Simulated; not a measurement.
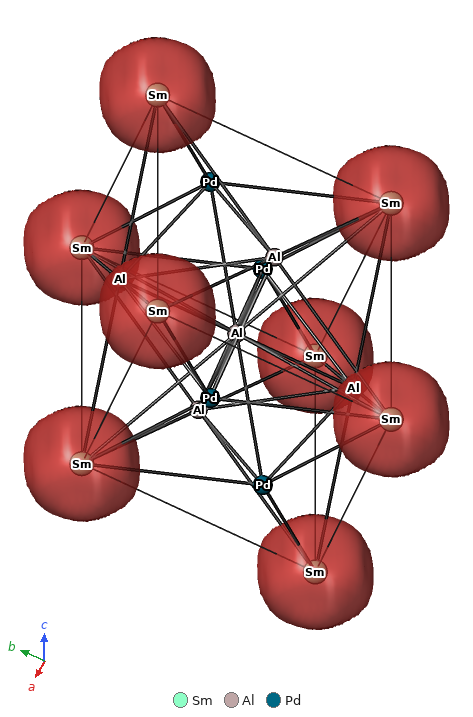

The picture shows: SmAl₃Pd₂. Isosurface of the spin density (up minus down) at +0.1 e/Å³ (red), seen at an oblique angle. Sticks mark near contacts.

Space group P6/mmm; started from the SmAl3Pd2 prototype; the SCF solution may not be the lowest one; no Hubbard U on the f states and no spin–orbit coupling; spin-polarised.

The calculation used DFT PBE, scalar-relativistic, plane waves, PAW.

Core electrons are frozen (PAW), and the valence fields are smoothed inside the atomic spheres.

```xyz
6
Lattice="5.5036 0.0000 0.0000 -2.7518 4.7662 0.0000 0.0000 0.0000 4.2204" Properties=species:S:1:pos:R:3 pbc="T T T"
Sm    0.0000    0.0000    0.0000
Al    2.7518    0.0000    2.1102
Al    1.3759    2.3831    2.1102
Al   -1.3759    2.3831    2.1102
Pd    0.0000    3.1775    0.0000
Pd    2.7518    1.5887    0.0000
```

Which atoms carry the moments, and with what signs?

The spin density sits on Sm: +5.5 μB in one cell of 6 atoms: parallel moments, as they must be, since the calculation's own cell holds one magnetic site. The cell of the calculation (6 atoms) carries 5.7 μB of net spin moment.

Run time: a run of the calculation behind this (6 atoms in its input, 3 SCF iterations) took 31 s on 4 threads of Intel Xeon Platinum 8488C (Sapphire Rapids), with a peak memory of 1.2 GiB. The host was shared, so the time is rough. The program was a development build.
